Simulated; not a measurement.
# ScCd: what the electrons do

Space group Pm-3m. The cell comes from a database of computed structures, not from a measurement.

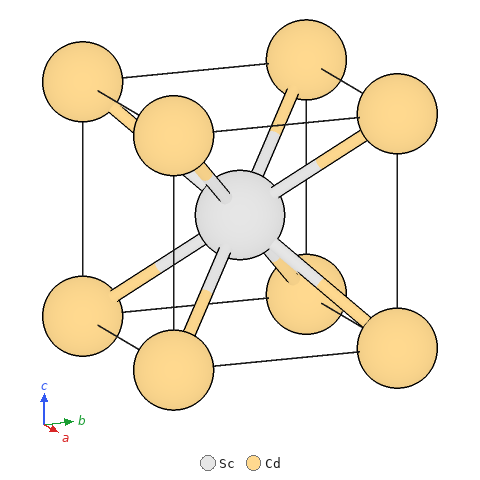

The conventional cell.

```yaml
crystal:
  lattice:
    - [3.52626, 0.00000, 0.00000]
    - [0.00000, 3.52626, 0.00000]
    - [0.00000, 0.00000, 3.52626]
  atoms:
    - { symbol: Sc, position: [0.50000, 0.50000, 0.50000] }
    - { symbol: Cd, position: [0.00000, 0.00000, 0.00000] }
```

Level of theory: DFT PBE, scalar-relativistic, plane waves, PAW.

Core electrons are frozen (PAW), so the maps are meaningful between the atoms, not at the nuclei.

## 1. Bonding charge

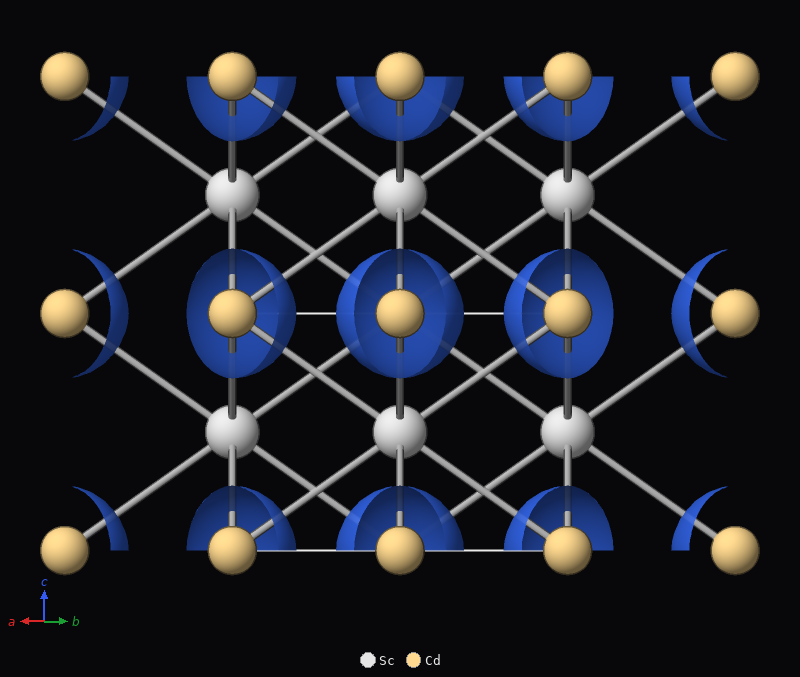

*Bonding charge density, ρ(crystal) − Σ ρ(neutral atoms): blue surfaces at −0.03, none at +0.03 e/Å³, in the conventional cell, repeated, seen along [110] (the regions close to the nuclei are left out). Cores are masked to 1.0 Å (Sc) and 0.9 Å (Cd).*

**What does the deformation density say about the bonding?**

Cd–Sc (3.05 Å): Δρ is +0.014 e/Å³ at the midpoint.
- Sc–Sc (3.53 Å): Δρ is about zero at the midpoint.
- Cd–Cd (3.53 Å): Δρ is +0.03 e/Å³ at the midpoint.
- Over the whole cell, outside the masked cores, the largest gain, 0.03 e/Å³, lies 1.8 Å from a cadmium nucleus, and the largest loss lies at the edge of the masked core of Cd.
- The rearranged charge, half the integral of |Δρ|, is about 0.17 e an atom.

## 2. Moving an atom

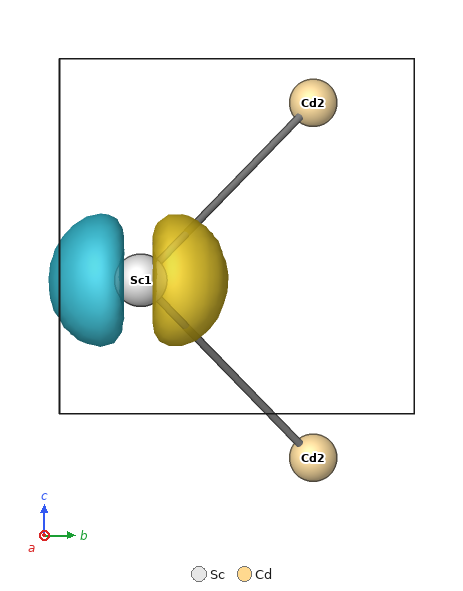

ScCd: one atom of the 2-atom cell (and its periodic copies) was moved a little. Density after less density before, yellow at +0.2 and cyan at −0.2 e/Å³, seen along the a axis; cell a = 3.53 Å, b = 3.53 Å, c = 3.53 Å, α = 90.00°, β = 90.00°, γ = 90.00°. The lobes lie largely inside the PAW sphere, where the density is a smoothed one.

**Find the displaced atom and its direction.**

Sc1 moved towards the yellow lobe, to the right in the picture. In the run the shift was 0.05 Å along [0 1 0] in the axes of the cell drawn.

**How much does the computed force on the atom change?**

The force on it changes by 0.17 eV/Å along the move, against it: a stiffness of about 3.5 eV/Å² for this sublattice shift.

## 3. Change of volume

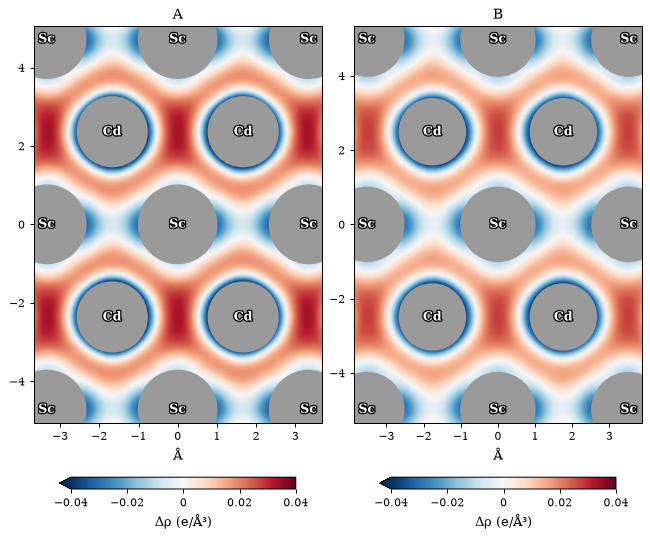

ScCd: deformation density on the (110) plane of the conventional cell at two volumes, with the same fractional coordinates and one colour scale. Grey discs cover the cores.

**Which panel is the larger cell, by how much, and what changes?**

B is the larger cell: A has 85 % of the volume of B. From B to A, Cd–Sc goes from 3.05 to 2.89 Å, and Δρ at its midpoint from +0.014 to +0.017 e/Å³. From B to A, Cd–Cd goes from 3.53 to 3.34 Å, and Δρ at its midpoint from +0.028 to +0.034 e/Å³. The pressure is 1 GPa in B and 18 GPa in A. The rearranged charge is 0.17 e an atom in B and 0.17 e in A.

## 4. Putting it together

The two pressures give a mean stiffness −ΔP/Δln V of about 102 GPa over this range, with the atoms held at their fractional positions.

Run times: 7 s (base cell), 14 s (moved atom) and 8.7 s (scaled cell), on 1 thread of Arm Neoverse V2 (shared host).
